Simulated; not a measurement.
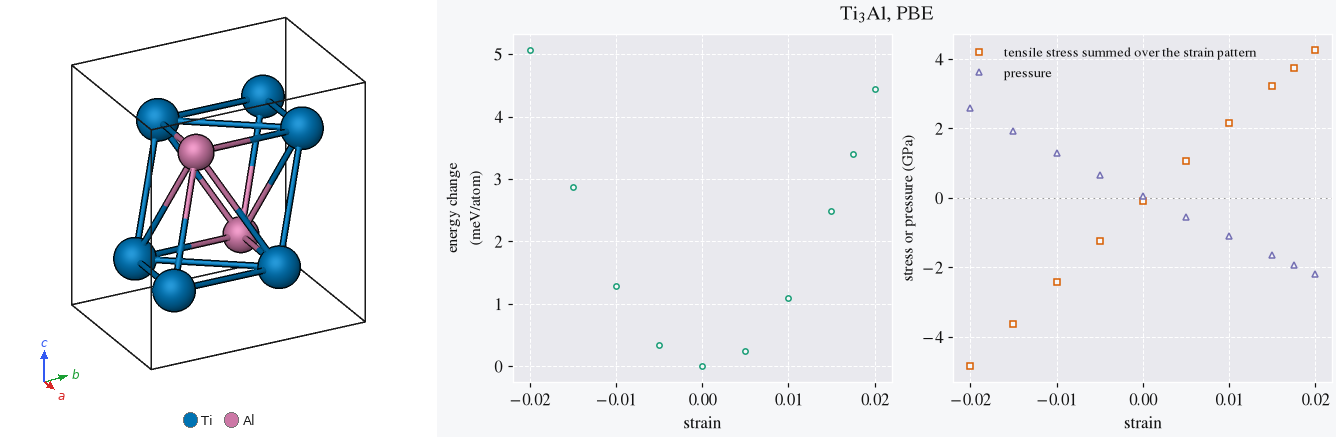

The figure shows the energy change, tensile stress summed over the strain pattern and pressure against strain for Ti₃Al, space group P6_3/mmc (No. 194). The cell is drawn beside the plot.

The given structure:
```xyz
8
Lattice="5.7553 0.0000 0.0000 -2.8777 4.9843 0.0000 0.0000 0.0000 4.6541" Properties=species:S:1:pos:R:3 pbc="T T T"
Ti    4.2896    0.8463    1.1635
Ti    1.4119    4.1380    3.4906
Ti    2.8777    3.2917    1.1635
Ti   -1.4119    4.1380    3.4906
Ti    1.4658    0.8463    1.1635
Ti    0.0000    1.6925    3.4906
Al    0.0000    3.3228    1.1635
Al    2.8777    1.6614    3.4906
```

Calculation: homogeneous strain of a crystal along one Voigt pattern with engineering shear, fractional coordinates fixed, by plane-wave density functional theory with PAW datasets, free energies less that of the undisturbed cell, pressure positive in compression; scalar-relativistic. Level: PBE, no spin polarisation.

```tsv
setting	value
wave cutoff	420 eV
k mesh	12×12×8
occupations	Gaussian
smearing width	0.15 eV
k shift	(0, 0, 0) (mesh steps)
start	relaxed
strain pattern	(0, 0, 1, 0, 0, 0) (xx yy zz yz xz xy with engineering shear)
```

Where is the energy change lowest, and are there other minima?

Answer. The lowest computed point is at strain 0.0000 (0.00 meV/atom), and no other minimum shows.

How does the tensile stress summed over the strain pattern vary with strain?

Answer. It rises from −4.849 GPa at strain −0.0200 to 4.266 GPa at 0.0200, and changes sign near 0.0004.

The computed values:

| strain | energy change (meV/atom) | tensile stress summed over the strain pattern (GPa) | pressure (GPa) |
| --- | --- | --- | --- |
| −0.0200 | 5.07 | −4.849 | 2.587 |
| −0.0150 | 2.87 | −3.627 | 1.924 |
| −0.0100 | 1.29 | −2.421 | 1.280 |
| −0.0050 | 0.34 | −1.237 | 0.655 |
| 0.0000 | 0.00 | −0.080 | 0.049 |
| 0.0050 | 0.25 | 1.050 | −0.538 |
| 0.0100 | 1.09 | 2.151 | −1.106 |
| 0.0150 | 2.49 | 3.223 | −1.655 |
| 0.0175 | 3.40 | 3.748 | −1.923 |
| 0.0200 | 4.44 | 4.266 | −2.186 |

Time and hardware: 10 of the runs behind this (PBE single point; inputs of 8 atoms) took 7.2 to 23 s of wall time each (median 10 s), on 2 threads of Intel Xeon at 2.7 GHz or virtual AMD Turin (Zen 5). Launch command: `dft run input.yaml --threads 2 --pin off --max-ram 5120MiB --backend cpu --events-out ev --progress --plain --runs-dir out`. The hosts were shared with other jobs. The program was a development build.
